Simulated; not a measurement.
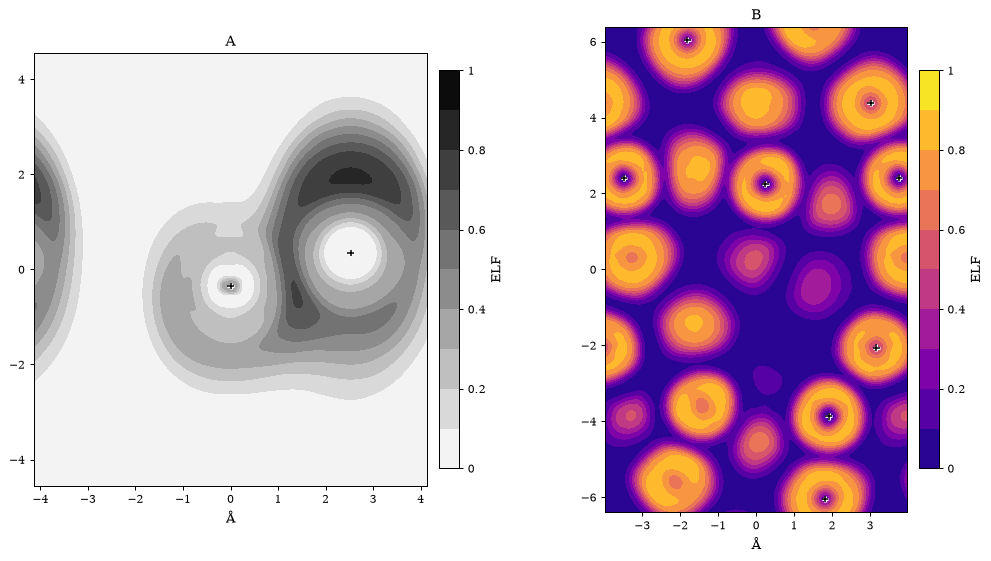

The electron localisation function of 2 systems, each on a plane through atoms (crosses mark nuclei in the plane).

Computed with DFT PBE, scalar-relativistic, plane waves, PAW.

System 1: GaSb (slab), the (110) plane of the calculation cell, a cut from vacuum to vacuum. 

```
CELL_PARAMETERS angstrom
4.37573 0.00000 0.00000
-2.18786 3.78949 0.00000
0.00000 0.00000 24.87950
ATOMIC_POSITIONS crystal
Ga 0.33333 0.66667 0.35859
Sb 0.66667 0.33333 0.38659
```

System 2: Zr8O16F (cell with a defect), the (011) plane of the calculation cell. Spin-polarised.

Match each panel to its system.

Answer. Panel A is system 1, GaSb: the plane holds Ga and Sb. Ga–Sb (2.62 Å): the ELF peaks at about 0.70 between the atoms. Panel B is system 2, Zr8O16F: the plane holds Zr, O and F. Zr–F (2.22 Å): the ELF peaks at about 0.80 in the valence shell of F, 0.6 Å from its nucleus, and drops to about 0.10 between the two atoms; no localised pair shows between them.

Wall times: PBE cell relaxation (2 atoms), 5.8 s on 4 threads of Arm Neoverse V1; PBE relaxation (25 atoms), 5.3 min on 4 threads of Intel Xeon Platinum 8488C (Sapphire Rapids). The times give a sense of scale, and aren't a controlled comparison. The hosts were shared, and the program was a development build.
